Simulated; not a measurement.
**A series of single points on TiAl3**

System: TiAl3 (Cmcm, 8 atoms in the cell).
Method: DFT PBEsol, scalar-relativistic, plane waves, PAW, no spin polarisation.

The 7 runs differ only in the geometry, by a shift of atoms along one path in a fixed cell. The shift s is measured from run 4: Ti1 moves along the Cartesian direction (0.71, 0.71, 0.00), and Ti2, Al3 and Al4 with it in fixed proportion. The structure derives from a Materials Project entry.

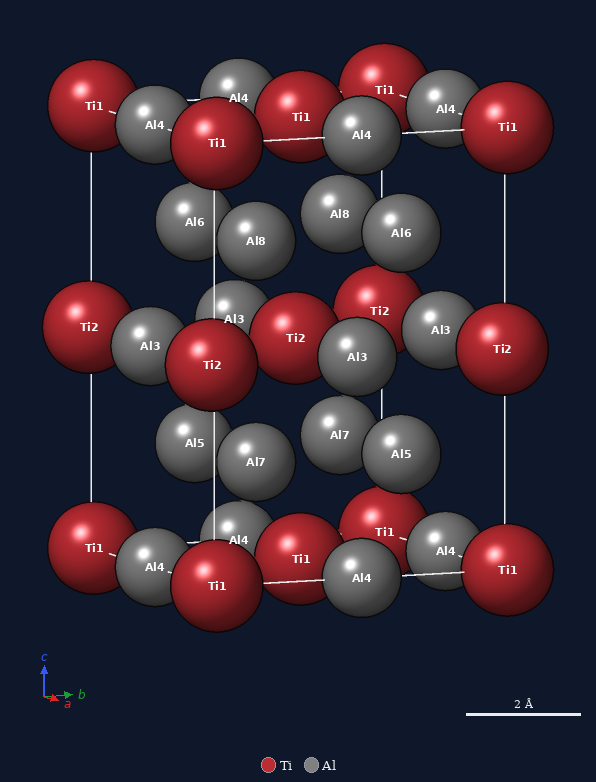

Figure 1. The structure of run 4 (spheres-only view of the cell 2 times as large as that of the calculation, set on its symmetry axes, seen slightly off an axis; atoms are numbered from 1 in the order of the input). An atom can appear more than once, as a periodic image.

## Input of run 4
```yaml
crystal:
  lattice:
    - [3.9483448101, 0.0, 0.0]
    - [0.0, 3.9483448101, 0.0]
    - [0.0, 0.0, 7.8966896202]
  atoms:
    - { symbol: Ti, position: [0.008954471, 0.008954471, 0.0] }
    - { symbol: Ti, position: [-0.008954471, -0.008954471, 0.5] }
    - { symbol: Al, position: [0.4923803352, 0.4923803352, 0.5] }
    - { symbol: Al, position: [0.5076196648, 0.5076196648, 0.0] }
    - { symbol: Al, position: [0.5, 0.0, 0.25] }
    - { symbol: Al, position: [0.5, 0.0, 0.75] }
    - { symbol: Al, position: [0.0, 0.5, 0.25] }
    - { symbol: Al, position: [0.0, 0.5, 0.75] }
basis:
  ecutwfc: 420
kpoints:
  mp_grid: { grid: [12, 12, 6] }
hamiltonian:
  xc: pbesol
scf:
  occupations: { method: gaussian, width: 0.15 }
output:
  forces: true
  stress: true
  eigenvalues: true
```

Command:
```bash
dft run input.yaml --threads 2 --pin off --max-ram 5120MiB --backend cpu --events-out ev --progress --plain --runs-dir out
```

Lattice vectors (Å) and fractional positions of run 4:
```
   3.948345    0.000000    0.000000
   0.000000    3.948345    0.000000
   0.000000    0.000000    7.896690
Ti  0.008954  0.008954  0.000000
Ti -0.008954 -0.008954  0.500000
Al  0.492380  0.492380  0.500000
Al  0.507620  0.507620  0.000000
Al  0.500000  0.000000  0.250000
Al  0.500000  0.000000  0.750000
Al  0.000000  0.500000  0.250000
Al  0.000000  0.500000  0.750000
```

Run 3 differs from it as follows:
```diff
-    - { symbol: Ti, position: [0.008954471, 0.008954471, 0.0] }
-    - { symbol: Ti, position: [-0.008954471, -0.008954471, 0.5] }
-    - { symbol: Al, position: [0.4923803352, 0.4923803352, 0.5] }
-    - { symbol: Al, position: [0.5076196648, 0.5076196648, 0.0] }
+    - { symbol: Ti, position: [0.0044772355, 0.0044772355, 0.0] }
+    - { symbol: Ti, position: [-0.0044772355, -0.0044772355, 0.5] }
+    - { symbol: Al, position: [0.4961901676, 0.4961901676, 0.5] }
+    - { symbol: Al, position: [0.5038098324, 0.5038098324, 0.0] }
```

## Results, with one run withheld

| run | shift s of Ti1 (Å) | free energy per atom, from the lowest run given (meV) | pressure (GPa) | force along the path (eV/Å) |
| --- | --- | --- | --- | --- |
| 1 | −0.2500 | 36.81 | 1.26 | 3.063 |
| 2 | −0.1500 | 7.51 | 0.35 | 1.595 |
| 3 | −0.0250 | ? | ? | ? |
| 4 | 0.0000 | 0.00 | 0.11 | −0.805 |
| 5 | 0.0250 | 3.14 | 0.21 | −1.203 |
| 6 | 0.0750 | 13.10 | 0.52 | −1.978 |
| 7 | 0.1000 | 19.86 | 0.73 | −2.351 |

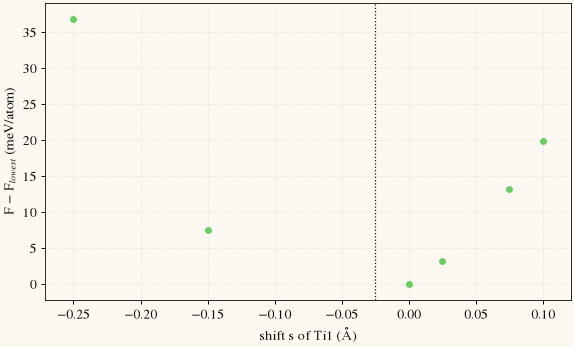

Figure 2. Free energy per atom of the runs given; the dotted line marks run 3.

Estimate the energy of run 3 from the others.

A cubic polynomial in the coordinate, fitted to the 6 runs given, misses them by at most 0.05 meV per atom. With x = s + 0.0333, it reads F = −2.1338 + 32.269 x + 990.3 x² + 55.417 x³ (meV per atom). At run 3 it gives −1.80 meV per atom, and the run itself gives −1.89. The slope of the fit gives a force −dF/ds of −0.390 eV/Å along the path (summed over the atoms that move), and the printed forces give −0.403 eV/Å. The fit has its minimum at s = −0.0496 Å.

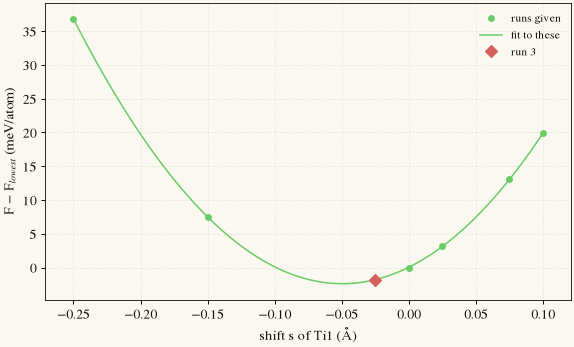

Figure 3. The fit and the withheld run.

## Output, shortened to warnings, some set-up lines, iterations and results (run 3)
```
Basis set: ecut = 420 eV, 2435 PW (Γ), exchange–correlation on 54×54×108 points (8 copies of the dense FFT grid, shifted against one another)
Symmetry: 8 space group operations
k-points: 172 of 864
Initial density: superposition of atomic densities (neutral atoms: chi_scale 0, normalization atom), corrected by the library's trained network
[...]
SCF iter   1: F=—  HF=-8098.122977 eV  |F-HF|=—  |Δ(HF+E_count)|=         —  Δρ=3.10e-3  dr2=1.61e-2  ethr=1.77e-3  ⟨swp⟩=6.2  Hψ=24190  notcnv=0
SCF iter   2: F=—  HF=-8098.120048 eV  |F-HF|=—  |Δ(HF+E_count)|=   2.93e-3  Δρ=1.77e-3  dr2=5.17e-3  ethr=3.82e-5  ⟨swp⟩=1.1  Hψ=6382  notcnv=0
SCF iter   3: F=—  HF=-8098.118665 eV  |F-HF|=—  |Δ(HF+E_count)|=   1.38e-3  Δρ=3.14e-4  dr2=2.88e-4  ethr=1.23e-5  ⟨swp⟩=2.9  Hψ=8903  notcnv=0
SCF iter   4: F=—  HF=-8098.118619 eV  |F-HF|=—  |Δ(HF+E_count)|=   4.64e-5  Δρ=6.24e-5  dr2=4.72e-6  ethr=6.85e-7  ⟨swp⟩=2.0  Hψ=6022  notcnv=0
SCF iter   5: F=—  HF=-8098.118765 eV  |F-HF|=—  |Δ(HF+E_count)|=   1.47e-4  Δρ=2.01e-5  dr2=4.46e-7  ethr=1.12e-8  ⟨swp⟩=2.0  Hψ=8113  notcnv=0
SCF iter   6: F=-8098.118765 eV  HF=-8098.118765 eV  |F-HF|=1.81e-8  |Δ(HF+E_count)|=   9.39e-8  Δρ=3.93e-6  dr2=2.51e-8  ethr=2.38e-10  ⟨swp⟩=7.9  Hψ=19652  notcnv=0
SCF 1 converged in 6 iterations: F = -8098.118765 eV  dr2 = 2.51e-8
SCF converged after 6 iterations
Free energy (F): -8098.118765 eV
Harris-Foulkes:  -8098.118765 eV  (|F-HF|=1.81e-8)
Internal energy: -8098.062186 eV  (E = F + TS)
E sigma→0 (E₀):  -8098.090475 eV
Entropy (-TS):   -0.056579 eV (-7.072 meV/atom)
Fermi energy:    10.473966 eV
--- Per-component energies (eV) ---
  E_band       = -290.503570
  E_kinetic    = 692.370960
  E_local      = -2366.204863  (includes V_loc(G=0)·N_el)
  E_nonlocal   = 84.315459
  E_hartree    = 1044.458385
  E_xc         = -433.980594
  E_vxc        = -423.385483  (∫ρ·V_xc dr)
  E_paw        = -4776.379763  (= ΣΔE_a)
  E_vpaw       = -366.524994  (= ΣTr[D̂ρ^β])
  E_aug_tail   = 0.000204  (compensation charges beyond the density's cutoff)
  E_ewald      = -2343.035576
  E_core_change = 0.393603  (= ΣΔE_core)
  E_smearing   = -0.056579  (= −TS)
  E_closure    = -0.000000  (closes the sum)
  Σ components = -8098.118765   (vs F -8098.118765, Δ=0.00e0)
--- Forces (eV/Å), atoms counted from 1 ---
  atom   1  Ti    -0.10127376    -0.10127376     0.00000000
  atom   2  Ti     0.10127376     0.10127376     0.00000000
  atom   3  Al     0.04857922     0.04857922     0.00000000
  atom   4  Al    -0.04857922    -0.04857922     0.00000000
  atom   5  Al    -0.00000000    -0.00000000    -0.00000000
  atom   6  Al    -0.00000000    -0.00000000    -0.00000000
  atom   7  Al    -0.00000000     0.00000000     0.00000000
  atom   8  Al    -0.00000000     0.00000000     0.00000000
  max |Σ_I F_I| component: 4.86e-17 eV/Å
--- Stress (GPa, compression-positive) ---
        0.047812       0.001881       0.000000
        0.001881       0.047812       0.000000
        0.000000       0.000000       0.074799
  P = ⅓ Tr σ = 0.0568 GPa (0.568 kbar)
```

Run times: 7 timed runs behind this (PBEsol single point; inputs of 8 atoms) took 14 to 15 s of wall time each (median 15 s), on 2 threads of Arm Neoverse V2. The hosts were shared, so the times are rough. The program was a development build.
